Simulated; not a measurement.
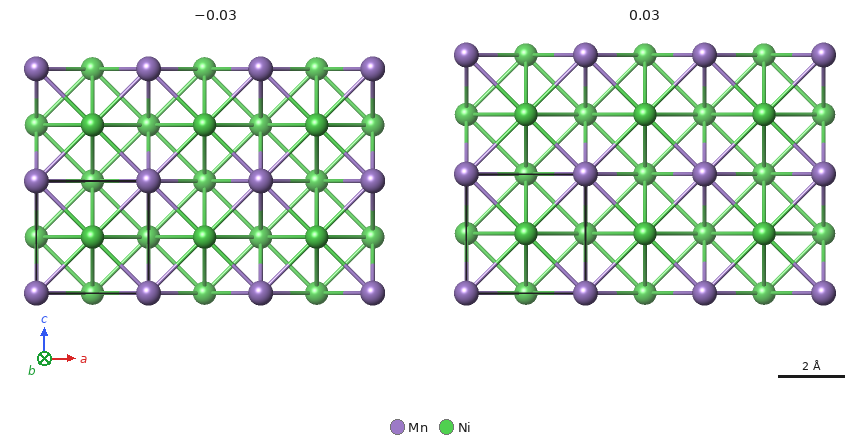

Crystalline MnNi3 (set up in Pm-3m), under equal strain along all axes (cell held, atoms fixed by symmetry), with energies (extrapolated to zero smearing) counted from the relaxed crystal, which is the row at zero. The picture shows the first and the last member. A ball-and-stick model of the cell of the calculation, repeated 3 × 1 × 2 with one cell outlined, seen along the b axis.

Computed with an electronic-structure code: DFT r2SCAN, scalar-relativistic, plane waves, PAW. Settings: plane-wave cutoff 500 eV; k-point mesh 14 × 14 × 14; occupations gaussian; smearing width 0.1 eV; collinear spin.

```tsv
strain	energy (meV/atom)	a (Å)
−0.03	58.85	3.443
−0.02	24.81	3.478
−0.01	5.76	3.514
0.0	0.00	3.549
0.01	?	?
0.02	22.51	3.620
0.03	48.47	3.656
```

**One row is withheld. What does the calculation give there?**

A parabola through three neighbouring rows (0.0, 0.02, 0.03) gives, with Lagrange weights, (0.3333)(0.00) + (1.0000)(22.51) + (−0.3333)(48.47) = 6.35 meV/atom. The calculation gives 6.00 meV/atom (a = 3.585 Å). The estimate is 0.35 meV/atom too high. From the first member to the last: Mn–Ni 2.434 → 2.585 Å, Ni–Ni 2.434 → 2.585 Å.

The whole series:

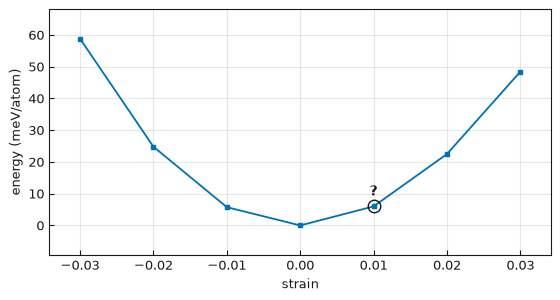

The cells carry a magnetic moment (5.5 to 6.0 μB per cell, summed over the sites, first to last member); only the order that this cell allows was tried.

Whether another phase lies lower wasn't checked.

Timing: 7 of the runs behind this (r2SCAN single point; inputs of 4 atoms) needed 2.4 to 3.2 min of wall time each (median 3 min), on one thread of Arm Neoverse V1. Launch command: `dft run input.yaml --threads 1 --pin off --max-ram 2560MiB --backend cpu --events-out ev --progress --plain --runs-dir out`. The hosts were shared with other jobs. The program was a development build.
